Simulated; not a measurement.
Geometry relaxation, with input and output: Hf17O32 (charge +2) (part 3 of 3)

Hf17O32 (defect cell, 49 atoms in the cell, total charge +2); DFT PBEsol, scalar-relativistic, plane waves, PAW, no spin polarisation; cutoff 420 eV, 2×2×2 k-mesh, Gaussian smearing of 0.01 eV. The structure derives from a Materials Project entry. It belongs to a series of runs on one base structure; here: Hf interstitial, charge +2, atoms relaxed at the host's cell.

## Trajectory as extended XYZ (Å, eV, eV/Å), 4 of the 5 frames kept, from step=1 to step=5
```
49
Lattice="-4.8301 4.8301 6.4194 4.8301 4.8301 -6.4194 -4.8301 -4.8301 -6.4194" Properties=species:S:1:pos:R:3:forces:R:3 step=1 energy=-283229.32772
Hf   -0.0537    0.1640   -3.1572    0.1169   0.0084  -0.1100
Hf    0.2243   -0.3423   -0.0273    0.0623  -0.1585   0.0704
Hf    0.0537    4.6662   -3.1572   -0.1169  -0.0084  -0.1100
Hf   -0.2243    5.1724   -0.0273   -0.0623   0.1585   0.0704
Hf   -4.7959   -0.0483   -3.2108   -0.0216   0.1677   0.0315
Hf   -4.9794    0.0477    0.0040    0.0502  -0.0333  -0.0418
Hf   -0.0342    0.0483   -9.6303    0.0216  -0.1677   0.0315
Hf    0.1493   -0.0477   -6.4154   -0.0502   0.0333  -0.0418
Hf   -2.3668    2.4492   -1.6037   -0.1677  -0.0216  -0.0315
Hf   -2.7574    2.1908    1.6322   -0.1585  -0.0623  -0.0704
Hf    2.2511    2.3614   -8.0768   -0.0084   0.1169   0.1100
Hf    2.4627    2.5644   -4.8186   -0.0333  -0.0502   0.0418
Hf   -2.4634   -2.4492   -8.0232    0.1677   0.0216  -0.0315
Hf   -2.0728   -2.1908   -4.7873    0.1585   0.0623  -0.0704
Hf   -2.2511    2.4688   -8.0768    0.0084  -0.1169   0.1100
Hf   -2.4627    2.2658   -4.8186    0.0333   0.0502   0.0418
O    -3.7773    3.9682   -1.7059   -0.0412   0.1001   0.0252
O    -4.0500    3.7908    1.7489   -0.0690   0.0556   0.0011
O    -4.0413   -1.0249   -1.5279   -0.0457  -0.0171  -0.0211
O     0.9859    3.9824   -4.9102   -0.0753   0.0731   0.1306
O     0.7140    3.7147   -1.2744   -0.0301  -0.0044  -0.0275
O    -3.7241   -0.7416   -4.9190   -0.0491  -0.0600  -0.0201
O    -3.7330    3.9424    4.6174   -0.1015   0.0490   0.0713
O    -3.9027    3.7794   -4.6713   -0.0634   0.0841  -0.0935
O    -3.2770    1.3623   -3.1087    0.1001   0.0412  -0.0252
O    -3.4658    1.4876   -0.1433    0.0841   0.0634   0.0935
O     1.2997    1.7011   -9.9596   -0.0044   0.0301   0.0275
O     1.5674    1.4292   -6.3238    0.0731   0.0753  -0.1306
O     1.3901    1.6262   -3.2866   -0.0171   0.0457   0.0211
O    -3.1566   -3.5211   -6.3150   -0.0600   0.0491   0.0201
O     1.5274    6.1480   -3.0126    0.0490   0.1015  -0.0713
O    -3.4543    1.6350   -6.5635    0.0556   0.0690  -0.0011
O    -1.3901    3.2039   -3.2866    0.0171  -0.0457   0.0211
O    -1.6735    3.5211    0.1044    0.0600  -0.0491   0.0201
O    -1.5274   -1.3179   -3.0126   -0.0490  -0.1015  -0.0713
O     3.4543    3.1952   -6.5635   -0.0556  -0.0690  -0.0011
O    -1.5531   -1.3623   -9.5281   -0.1001  -0.0412  -0.0252
O    -1.3643   -1.4876   -6.5627   -0.0841  -0.0634   0.0935
O    -6.1298   -1.7011   -3.5402    0.0044  -0.0301   0.0275
O    -1.5674    3.4009   -6.3238   -0.0731  -0.0753  -0.1306
O    -0.7140    1.1154   -1.2744    0.0301   0.0044  -0.0275
O    -1.1060    0.7416  -11.3384    0.0491   0.0600  -0.0201
O    -1.0972    5.7178   -1.8020    0.1015  -0.0490   0.0713
O    -5.7576    1.0508   -4.6713    0.0634  -0.0841  -0.0935
O    -5.8829    0.8620   -1.7059    0.0412  -0.1001   0.0252
O    -0.7801    5.8694   -4.6705    0.0690  -0.0556   0.0011
O    -0.7889    1.0249   -7.9474    0.0457   0.0171  -0.0211
O    -0.9859    0.8477   -4.9102    0.0753  -0.0731   0.1306
Hf   -4.8301   -2.4151   -5.6170    0.0000   0.0000   0.0000
49
Lattice="-4.8301 4.8301 6.4194 4.8301 4.8301 -6.4194 -4.8301 -4.8301 -6.4194" Properties=species:S:1:pos:R:3:forces:R:3 step=2 energy=-283229.34552
Hf   -0.0457    0.1616   -3.1549    0.0255   0.0272   0.0029
Hf    0.2198   -0.3501   -0.0238    0.0081   0.0126  -0.0372
Hf    0.0457    4.6685   -3.1549   -0.0255  -0.0272   0.0029
Hf   -0.2198    5.1802   -0.0238   -0.0081  -0.0126  -0.0372
Hf   -4.7956   -0.0396   -3.2142   -0.0275  -0.0222  -0.0057
Hf   -4.9750    0.0381    0.0020    0.0213  -0.0661  -0.0160
Hf   -0.0345    0.0396   -9.6337    0.0275   0.0222  -0.0057
Hf    0.1448   -0.0381   -6.4175   -0.0213   0.0661  -0.0160
Hf   -2.3754    2.4495   -1.6003    0.0222  -0.0275   0.0057
Hf   -2.7651    2.1952    1.6287    0.0126  -0.0081   0.0372
Hf    2.2535    2.3694   -8.0791   -0.0272   0.0255  -0.0029
Hf    2.4532    2.5599   -4.8166   -0.0661  -0.0213   0.0160
Hf   -2.4547   -2.4495   -8.0198   -0.0222   0.0275   0.0057
Hf   -2.0650   -2.1952   -4.7908   -0.0126   0.0081   0.0372
Hf   -2.2535    2.4607   -8.0791    0.0272  -0.0255  -0.0029
Hf   -2.4532    2.2702   -4.8166    0.0661   0.0213   0.0160
O    -3.7776    3.9784   -1.7022    0.0016  -0.0422   0.0077
O    -4.0578    3.7957    1.7433    0.0382  -0.0125  -0.0071
O    -4.0481   -1.0286   -1.5370    0.0368   0.0143   0.0275
O     0.9788    3.9830   -4.8981    0.0078  -0.0293   0.0024
O     0.7151    3.7165   -1.2745    0.0163   0.0147  -0.0189
O    -3.7241   -0.7472   -4.9188   -0.0274   0.0280   0.0089
O    -3.7399    3.9345    4.6250   -0.0489   0.0437   0.0119
O    -3.9004    3.7790   -4.6753   -0.0192   0.0349   0.0043
O    -3.2668    1.3626   -3.1124   -0.0422  -0.0016  -0.0077
O    -3.4661    1.4853   -0.1392    0.0349   0.0192  -0.0043
O     1.3014    1.6999   -9.9595    0.0147  -0.0163   0.0189
O     1.5680    1.4363   -6.3359   -0.0293  -0.0078  -0.0024
O     1.3864    1.6330   -3.2775    0.0143  -0.0368  -0.0275
O    -3.1623   -3.5211   -6.3152    0.0280   0.0274  -0.0089
O     1.5195    6.1550   -3.0202    0.0437   0.0489  -0.0119
O    -3.4494    1.6428   -6.5579   -0.0125  -0.0382   0.0071
O    -1.3864    3.1971   -3.2775   -0.0143   0.0368  -0.0275
O    -1.6679    3.5211    0.1042   -0.0280  -0.0274  -0.0089
O    -1.5195   -1.3249   -3.0202   -0.0437  -0.0489  -0.0119
O     3.4494    3.1873   -6.5579    0.0125   0.0382   0.0071
O    -1.5633   -1.3626   -9.5319    0.0422   0.0016  -0.0077
O    -1.3640   -1.4853   -6.5587   -0.0349  -0.0192  -0.0043
O    -6.1316   -1.6999   -3.5401   -0.0147   0.0163   0.0189
O    -1.5680    3.3938   -6.3359    0.0293   0.0078  -0.0024
O    -0.7151    1.1136   -1.2745   -0.0163  -0.0147  -0.0189
O    -1.1061    0.7472  -11.3382    0.0274  -0.0280   0.0089
O    -1.0902    5.7257   -1.7944    0.0489  -0.0437   0.0119
O    -5.7599    1.0511   -4.6753    0.0192  -0.0349   0.0043
O    -5.8826    0.8518   -1.7022   -0.0016   0.0422   0.0077
O    -0.7723    5.8645   -4.6762   -0.0382   0.0125  -0.0071
O    -0.7820    1.0286   -7.9565   -0.0368  -0.0143   0.0275
O    -0.9788    0.8471   -4.8981   -0.0078   0.0293   0.0024
Hf   -4.8301   -2.4151   -5.6170    0.0000   0.0000   0.0000
49
Lattice="-4.8301 4.8301 6.4194 4.8301 4.8301 -6.4194 -4.8301 -4.8301 -6.4194" Properties=species:S:1:pos:R:3:forces:R:3 step=4 energy=-283229.35186
Hf   -0.0369    0.1566   -3.1550   -0.0056   0.0002  -0.0291
Hf    0.2129   -0.3443   -0.0258    0.0140  -0.0297  -0.0096
Hf    0.0369    4.6735   -3.1550    0.0056  -0.0002  -0.0291
Hf   -0.2129    5.1744   -0.0258   -0.0140   0.0297  -0.0096
Hf   -4.8074   -0.0327   -3.2144   -0.0023   0.0063   0.0103
Hf   -4.9646    0.0287    0.0008   -0.0024  -0.0063   0.0080
Hf   -0.0228    0.0327   -9.6338    0.0023  -0.0063   0.0103
Hf    0.1345   -0.0287   -6.4187    0.0024   0.0063   0.0080
Hf   -2.3824    2.4378   -1.6002   -0.0063  -0.0023  -0.0103
Hf   -2.7593    2.2021    1.6306   -0.0297  -0.0140   0.0096
Hf    2.2584    2.3782   -8.0790   -0.0002  -0.0056   0.0291
Hf    2.4438    2.5495   -4.8153   -0.0063   0.0024  -0.0080
Hf   -2.4477   -2.4378   -8.0196    0.0063   0.0023  -0.0103
Hf   -2.0708   -2.2021   -4.7888    0.0297   0.0140   0.0096
Hf   -2.2584    2.4519   -8.0790    0.0002   0.0056   0.0291
Hf   -2.4438    2.2806   -4.8153    0.0063  -0.0024  -0.0080
O    -3.7867    3.9640   -1.6921   -0.0057   0.0067   0.0035
O    -4.0485    3.8019    1.7353    0.0113  -0.0075  -0.0030
O    -4.0352   -1.0173   -1.5440    0.0052  -0.0030   0.0087
O     0.9704    3.9690   -4.8893    0.0028   0.0029   0.0017
O     0.7247    3.7257   -1.2886   -0.0128  -0.0241   0.0219
O    -3.7316   -0.7517   -4.9131    0.0047  -0.0038   0.0208
O    -3.7446    3.9297    4.6322   -0.0109   0.0061  -0.0004
O    -3.8893    3.7897   -4.6847   -0.0100   0.0181   0.0095
O    -3.2811    1.3717   -3.1225    0.0067   0.0057  -0.0035
O    -3.4555    1.4742   -0.1298    0.0181   0.0100  -0.0095
O     1.3106    1.6904   -9.9454   -0.0241   0.0128  -0.0219
O     1.5540    1.4447   -6.3447    0.0029  -0.0028  -0.0017
O     1.3978    1.6202   -3.2705   -0.0030  -0.0052  -0.0087
O    -3.1667   -3.5136   -6.3209   -0.0038  -0.0047  -0.0208
O     1.5146    6.1597   -3.0273    0.0061   0.0109   0.0004
O    -3.4433    1.6335   -6.5499   -0.0075  -0.0113   0.0030
O    -1.3978    3.2099   -3.2705    0.0030   0.0052  -0.0087
O    -1.6634    3.5136    0.0986    0.0038   0.0047  -0.0208
O    -1.5146   -1.3296   -3.0273   -0.0061  -0.0109   0.0004
O     3.4433    3.1966   -6.5499    0.0075   0.0113   0.0030
O    -1.5490   -1.3717   -9.5420   -0.0067  -0.0057  -0.0035
O    -1.3746   -1.4742   -6.5493   -0.0181  -0.0100  -0.0095
O    -6.1408   -1.6904   -3.5260    0.0241  -0.0128  -0.0219
O    -1.5540    3.3854   -6.3447   -0.0029   0.0028  -0.0017
O    -0.7247    1.1044   -1.2886    0.0128   0.0241   0.0219
O    -1.0986    0.7517  -11.3326   -0.0047   0.0038   0.0208
O    -1.0855    5.7306   -1.7873    0.0109  -0.0061  -0.0004
O    -5.7710    1.0404   -4.6847    0.0100  -0.0181   0.0095
O    -5.8735    0.8661   -1.6921    0.0057  -0.0067   0.0035
O    -0.7816    5.8583   -4.6841   -0.0113   0.0075  -0.0030
O    -0.7949    1.0173   -7.9635   -0.0052   0.0030   0.0087
O    -0.9704    0.8611   -4.8893   -0.0028  -0.0029   0.0017
Hf   -4.8301   -2.4151   -5.6170    0.0000   0.0000   0.0000
49
Lattice="-4.8301 4.8301 6.4194 4.8301 4.8301 -6.4194 -4.8301 -4.8301 -6.4194" Properties=species:S:1:pos:R:3:forces:R:3 step=5 energy=-283229.35264
Hf   -0.0398    0.1559   -3.1566   -0.0016   0.0105  -0.0022
Hf    0.2140   -0.3451   -0.0259   -0.0033   0.0016   0.0031
Hf    0.0398    4.6743   -3.1566    0.0016  -0.0105  -0.0022
Hf   -0.2140    5.1752   -0.0259    0.0033  -0.0016   0.0031
Hf   -4.8037   -0.0345   -3.2136   -0.0015  -0.0028  -0.0008
Hf   -4.9626    0.0300    0.0010   -0.0034  -0.0014  -0.0049
Hf   -0.0265    0.0345   -9.6330    0.0015   0.0028  -0.0008
Hf    0.1325   -0.0300   -6.4184    0.0034   0.0014  -0.0049
Hf   -2.3806    2.4415   -1.6010    0.0028  -0.0015   0.0008
Hf   -2.7601    2.2011    1.6308    0.0016   0.0033  -0.0031
Hf    2.2592    2.3753   -8.0774   -0.0105  -0.0016   0.0022
Hf    2.4451    2.5475   -4.8156   -0.0014   0.0034   0.0049
Hf   -2.4495   -2.4415   -8.0204   -0.0028   0.0015   0.0008
Hf   -2.0700   -2.2011   -4.7887   -0.0016  -0.0033  -0.0031
Hf   -2.2592    2.4549   -8.0774    0.0105   0.0016   0.0022
Hf   -2.4451    2.2826   -4.8156    0.0014  -0.0034   0.0049
O    -3.7879    3.9662   -1.6923    0.0018   0.0024  -0.0019
O    -4.0503    3.8008    1.7352   -0.0007   0.0009   0.0013
O    -4.0322   -1.0180   -1.5413   -0.0035  -0.0024   0.0025
O     0.9743    3.9712   -4.8904   -0.0014  -0.0034   0.0052
O     0.7222    3.7216   -1.2852   -0.0002  -0.0002  -0.0036
O    -3.7288   -0.7516   -4.9118   -0.0073  -0.0011  -0.0027
O    -3.7481    3.9290    4.6306    0.0075   0.0060   0.0039
O    -3.8917    3.7913   -4.6822   -0.0006  -0.0002  -0.0043
O    -3.2789    1.3729   -3.1223    0.0024  -0.0018   0.0019
O    -3.4539    1.4766   -0.1324   -0.0002   0.0006   0.0043
O     1.3066    1.6929   -9.9489   -0.0002   0.0002   0.0036
O     1.5562    1.4407   -6.3436   -0.0034   0.0014  -0.0052
O     1.3970    1.6171   -3.2733   -0.0024   0.0035  -0.0025
O    -3.1667   -3.5164   -6.3222   -0.0011   0.0073   0.0027
O     1.5139    6.1631   -3.0257    0.0060  -0.0075  -0.0039
O    -3.4444    1.6352   -6.5498    0.0009   0.0007  -0.0013
O    -1.3970    3.2130   -3.2733    0.0024  -0.0035  -0.0025
O    -1.6635    3.5164    0.0972    0.0011  -0.0073   0.0027
O    -1.5139   -1.3330   -3.0257   -0.0060   0.0075  -0.0039
O     3.4444    3.1949   -6.5498   -0.0009  -0.0007  -0.0013
O    -1.5512   -1.3729   -9.5417   -0.0024   0.0018   0.0019
O    -1.3762   -1.4766   -6.5518    0.0002  -0.0006   0.0043
O    -6.1367   -1.6929   -3.5294    0.0002  -0.0002   0.0036
O    -1.5562    3.3894   -6.3436    0.0034  -0.0014  -0.0052
O    -0.7222    1.1085   -1.2852    0.0002   0.0002  -0.0036
O    -1.1013    0.7516  -11.3312    0.0073   0.0011  -0.0027
O    -1.0820    5.7313   -1.7889   -0.0075  -0.0060   0.0039
O    -5.7686    1.0389   -4.6822    0.0006   0.0002  -0.0043
O    -5.8723    0.8639   -1.6923   -0.0018  -0.0024  -0.0019
O    -0.7799    5.8594   -4.6842    0.0007  -0.0009   0.0013
O    -0.7980    1.0180   -7.9607    0.0035   0.0024   0.0025
O    -0.9743    0.8589   -4.8904    0.0014   0.0034   0.0052
Hf   -4.8301   -2.4151   -5.6170    0.0000   0.0000   0.0000
```

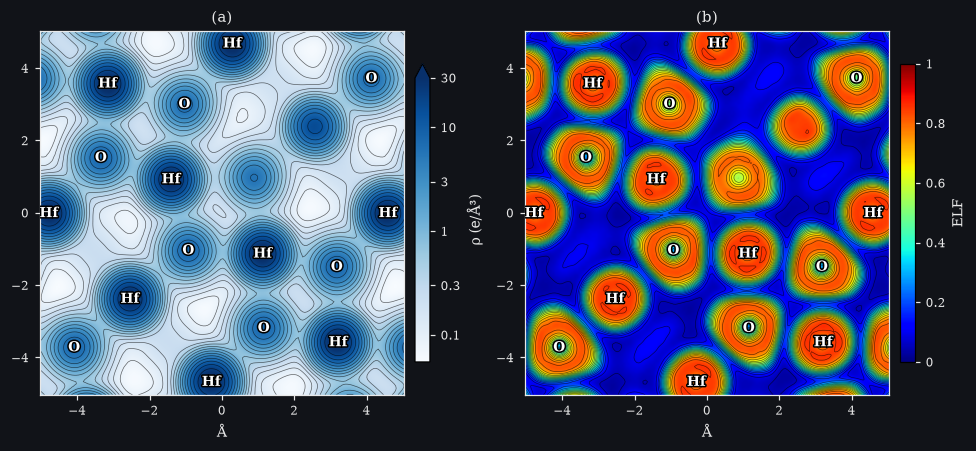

Figure 1. (a) valence electron density; (b) electron localisation function on the (011̄) plane of the calculation cell. Atoms in the plane: Hf and O. Hf–O (2.04 Å): ρ at the midpoint is about 0.86 e/Å³; the ELF peaks at about 0.80 in the valence shell of O, 0.6 Å from its nucleus, and drops to about 0.20 between the two atoms. Hf–O (2.06 Å): ρ is about 0.82 e/Å³ halfway; the ELF peaks at about 0.80 in the valence shell of O, 0.6 Å from its nucleus, and drops to about 0.20 between the two atoms. Hf–O (2.14 Å): ρ at the midpoint is about 0.66 e/Å³; the ELF peaks at about 0.80 in the valence shell of O, 0.6 Å from its nucleus, and drops to about 0.15 between the two atoms. Hf–O (2.21 Å): the density is about 0.55 e/Å³ at the midpoint; the ELF peaks at about 0.85 in the valence shell of O, 0.6 Å from its nucleus, and drops to about 0.15 between the two atoms. Hf–Hf (3.18 Å): ρ is about 0.21 e/Å³ halfway; the ELF is about 0.10 at the midpoint. Away from the nuclei the density in this plane falls to 0.05 e/Å³ at its lowest. The strong features right at Hf lie inside the PAW spheres (semicore, d or f shells) and say nothing about bonding. The fields are those of the smooth PAW valence density.

Time and hardware: the PBEsol relaxation behind this (49 atoms in its input) took 5 min (wall time) on 4 threads of Arm Neoverse V2, with a peak memory of 3.3 GiB. The command was `dft run input.yaml --threads 4 --pin off --max-ram 10240MiB --backend cpu --events-out ev --progress --plain --runs-dir out`. The machine was shared with other jobs. The program was a development build.
